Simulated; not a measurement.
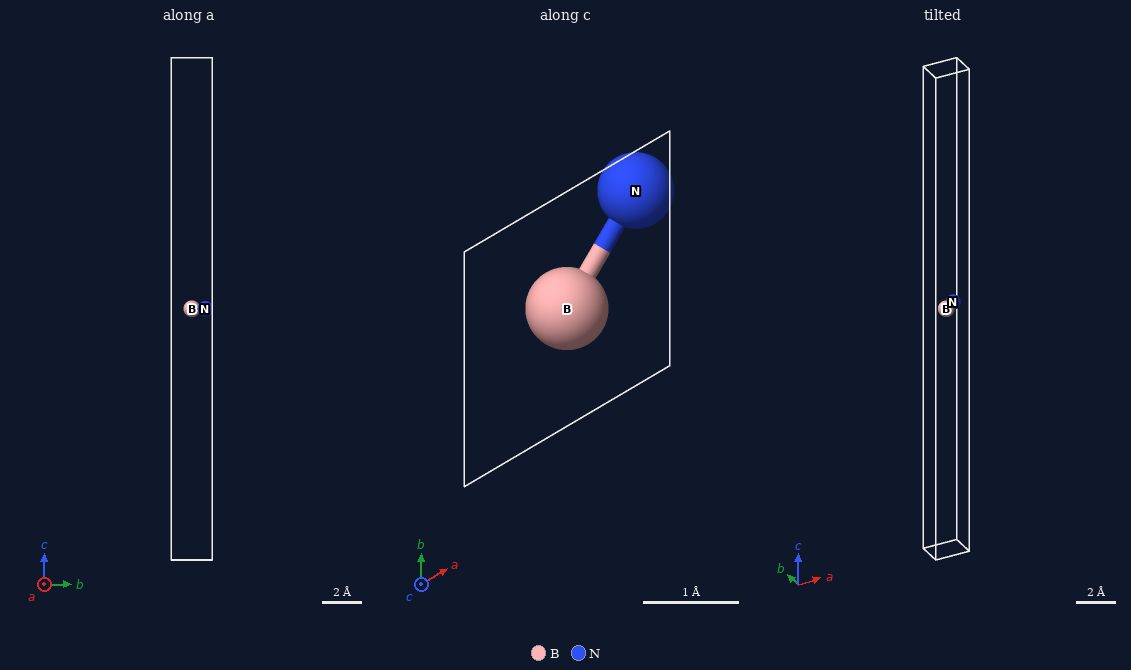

Ball-and-stick representation of a periodic structure, projected along the a axis, along the c axis and slightly off an axis. The simulation cell is drawn as a box.

Characterise what is shown.

Chemical formula BN. With Z = 1, the cell contains 1 B, 1 N. B is linked to three N in a trigonal planar arrangement at about 1.4 Å. Around each N lie three B in a trigonal planar arrangement at about 1.4 Å. The contacts within bonding distance build BN layers parallel to (001).

Provenance: a structure based on an entry of the Materials Project, from which a slab or single sheet was cut. The cell was then strained or its atoms displaced on purpose. The atoms were relaxed in a fixed cell with DFT PBE+D3(BJ), scalar-relativistic, plane waves, PAW.

The PBE+D3(BJ) relaxation behind this (2 atoms in its input) took 35 s on one thread (processor not recorded). The program was a development build.
